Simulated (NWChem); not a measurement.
# C5H6 (cyclopentadiene): PBE0/6-31+G(d) (spherical functions)

Aim: the vertical ionisation energy of C5H6 (cyclopentadiene) at PBE0/6-31+G* (spherical functions), from 2 runs. 

The results are computed with NWChem 7.3.0.

**Measured values to compare with.**

NIST CCCBDB quotes, for the gas: dipole moment 0.42 D.

The runs below are set against these values where they give the same quantity.

### Step 1. Starting point

The species is C5H6 (11 atoms), meant as a singlet with charge 0. As SMILES, `C1=CCC=C1`. Geometry: relaxed at PBE0-D4/def2-TZVP.

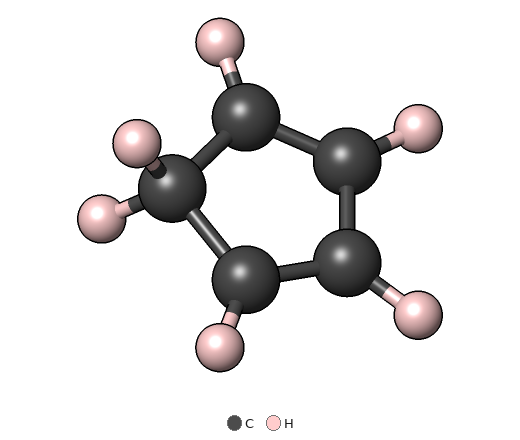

Viewed from a chosen angle; carbon dark grey, hydrogen pink.

### Step 2. A single-point energy at PBE0/6-31+G(d) (spherical functions)

Contents of c5h6.nw:

```
start c5h6
title "C5H6 PBE0"
memory stack 880 mb heap 220 mb global 1100 mb

geometry units angstroms noautosym nocenter noautoz
  C    -1.190900    0.435600   -0.253200
  C    -0.728000    0.015400    0.934400
  C     0.696000   -0.404800    0.781800
  C     0.975900   -0.162000   -0.664000
  C    -0.129400    0.325400   -1.248800
  H    -2.189500    0.800700   -0.455900
  H    -1.275300   -0.023600    1.866100
  H     0.845500   -1.456900    1.058000
  H     1.366100    0.173100    1.432000
  H     1.927600   -0.357200   -1.138600
  H    -0.232600    0.597500   -2.291400
end

basis spherical bse
  C library 6-31+G*
  H library 6-31+G*
end

dft
  xc pbe0
  grid fine
  convergence energy 1e-08
  maxiter 100
  mulliken
  noprint "final vectors analysis"
end

task dft energy
```

On the command line:

```bash
$ nwchem c5h6.nw > c5h6.out
```

Log, cut to the lines that bear on the results:

```text
[...]
          Wavefunction type:  closed shell.
          No. of atoms     :    11
          No. of electrons :    36
[...]
          Charge           :     0
          Spin multiplicity:     1
[...]
          AO basis - number of functions:   102
[...]
              XC Information
              --------------
                         PBE0 Method XC Functional
                     Hartree-Fock (Exact) Exchange  0.250
          PerdewBurkeErnzerhof Exchange Functional  0.750
            Perdew 1991 LDA Correlation Functional  1.000 local
           PerdewBurkeErnz. Correlation Functional  1.000 non-local
[...]
 d= 0,ls=0.0,diis     1   -193.8245234919 -3.51D+02  1.90D-02  3.47D-01     2.9
[...]
 d= 0,ls=0.0,diis     8   -193.8675048141  4.57D-09  6.00D-06  1.95D-07    19.7
         Total DFT energy =     -193.867504814147
      One electron energy =     -571.381516712007
           Coulomb energy =      249.228345308374
    Exchange-Corr. energy =      -29.128257136421
 Nuclear repulsion energy =      157.413923725908
[...]
      Total Density - Mulliken Population Analysis
     ---------------------------------------------
    Atom       Charge   Shell Charges
 -----------   ------   -------------------------------------------------------
    1 C    6     6.21   2.00  0.69  2.05  0.53  0.86 -0.06  0.11  0.04
    2 C    6     6.03   2.00  0.68  2.04  0.55  0.85 -0.20  0.07  0.04
    3 C    6     6.87   2.00  0.66  2.12  0.67  0.99  0.36  0.04  0.04
    4 C    6     6.03   2.00  0.68  2.04  0.55  0.85 -0.20  0.07  0.04
    5 C    6     6.21   2.00  0.69  2.05  0.53  0.86 -0.06  0.11  0.04
    6 H    1     0.79   0.53  0.27
    7 H    1     0.79   0.52  0.26
    8 H    1     0.75   0.51  0.24
    9 H    1     0.75   0.51  0.24
   10 H    1     0.79   0.52  0.26
[...]
```

Run time: 20 s. Hardware: 1 thread of INTEL XEON PLATINUM 8581C at 2.10GHz (Emerald Rapids), shared host; peak memory 0.12 GiB.

### Step 3. The doublet cation, same level

Contents of test.nw:

```
start test
memory stack 880 mb heap 220 mb global 1100 mb
charge 1

geometry noautosym nocenter noautoz
  C    -1.190900    0.435600   -0.253200
  C    -0.728000    0.015400    0.934400
  C     0.696000   -0.404800    0.781800
  C     0.975900   -0.162000   -0.664000
  C    -0.129400    0.325400   -1.248800
  H    -2.189500    0.800700   -0.455900
  H    -1.275300   -0.023600    1.866100
  H     0.845500   -1.456900    1.058000
  H     1.366100    0.173100    1.432000
  H     1.927600   -0.357200   -1.138600
  H    -0.232600    0.597500   -2.291400
end

basis spherical bse
  * library 6-31+G*
end

dft
  xc pbe0
  mult 2
  grid fine
  convergence energy 1e-08
  iterations 100
  mulliken
  noprint "final vectors analysis"
end

task dft energy
```

On the command line:

```bash
$ nwchem test.nw > test.out
```

Log, cut to the lines that bear on the results:

```text
[...]
          Wavefunction type:  spin polarized.
          No. of atoms     :    11
          No. of electrons :    35
[...]
          Charge           :     1
          Spin multiplicity:     2
[...]
          AO basis - number of functions:   102
[...]
              XC Information
              --------------
                         PBE0 Method XC Functional
                     Hartree-Fock (Exact) Exchange  0.250
          PerdewBurkeErnzerhof Exchange Functional  0.750
            Perdew 1991 LDA Correlation Functional  1.000 local
           PerdewBurkeErnz. Correlation Functional  1.000 non-local
[...]
 d= 0,ls=0.0,diis     1   -193.4799476829 -3.51D+02  1.00D-02  1.77D-01     3.9
[...]
 d= 0,ls=0.0,diis    11   -193.5593203253 -4.63D-09  3.25D-07  4.11D-10    38.8
[...]
         Total DFT energy =     -193.559320325322
      One electron energy =     -562.554854754337
           Coulomb energy =      240.428363601355
    Exchange-Corr. energy =      -28.846752898248
 Nuclear repulsion energy =      157.413923725908
[...]
      Total Density - Mulliken Population Analysis
     ---------------------------------------------
    Atom       Charge   Shell Charges
 -----------   ------   -------------------------------------------------------
    1 C    6     6.15   2.00  0.71  2.03  0.56  0.79 -0.06  0.09  0.04
    2 C    6     5.82   2.00  0.72  1.99  0.58  0.73 -0.25  0.03  0.04
    3 C    6     6.96   2.00  0.66  2.14  0.71  0.99  0.38  0.05  0.04
    4 C    6     5.82   2.00  0.72  1.99  0.58  0.73 -0.25  0.03  0.04
    5 C    6     6.15   2.00  0.71  2.03  0.56  0.79 -0.06  0.09  0.04
    6 H    1     0.70   0.51  0.18
    7 H    1     0.69   0.51  0.18
    8 H    1     0.67   0.50  0.17
    9 H    1     0.67   0.50  0.17
   10 H    1     0.69   0.51  0.18
[...]
      <S2> =      0.7649 (Exact =     0.7500)
[...]
```

Wall time 39 s (1 thread of INTEL XEON PLATINUM 8581C at 2.10GHz (Emerald Rapids), shared host); peak memory 0.12 GiB.

### Step 4. Results

At PBE0/6-31+G* (spherical functions):

| quantity | value |
| --- | --- |
| singlet C5H6: total energy | -193.86750 Eh |
| singlet C5H6: dipole moment | 0.54 D |
| doublet cation: total energy | -193.55932 Eh |
| doublet cation: ⟨S²⟩ | 0.765 |
| vertical ionisation energy (to the doublet cation) | 8.386 eV |

**Reading.** The vertical ionisation energy comes to 8.39 eV (809 kJ/mol). Mulliken charges (singlet C5H6) run from -0.87 on C3 to +0.25 on H8; in a basis this large or diffuse they mean little. At PBE0/6-31+G*: Experiment gives 0.42 D for the dipole moment (NIST CCCBDB), so the computed value is 0.12 D (28 %) too high. Mulliken charges (doublet cation) run from -0.96 on C3 to +0.33 on H8; in a basis this large or diffuse they mean little.
